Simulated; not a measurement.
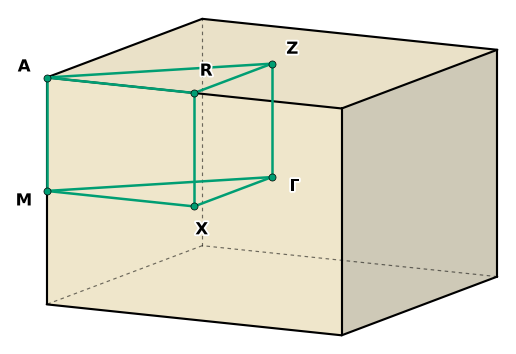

Crystal: CdSe₂, coordinates from a relaxation with the program, DFT PBE, scalar-relativistic, plane waves, PAW; the starting structure was generated, so it need not be a known form of this composition. The figure shows the first Brillouin zone with its special points and a band path. All values are computed from the atomic coordinates in the standard setting (tolerance 0.002 Å).

Labels and path follow the convention of Hinuma et al. (2017), as computed by seekpath.

Q: Name the Bravais lattice of the crystal.

A: A primitive tetragonal lattice (tP; extended symbol tP1). The zone is a parallelepiped in its combinatorial type: 6 faces (6 with 4 edges), 12 edges, 8 vertices.

Q: In which order does the conventional band path visit the special points?

A: Γ–X–M–Γ–Z–R–A–Z | X–R | M–A

Run time: the PBE cell relaxation behind this (3 atoms in its input) took 3.5 min of wall time on one thread of Arm Neoverse N1, with a peak memory of 0.53 GiB. The host was shared, so the time is rough. The program was a development build.
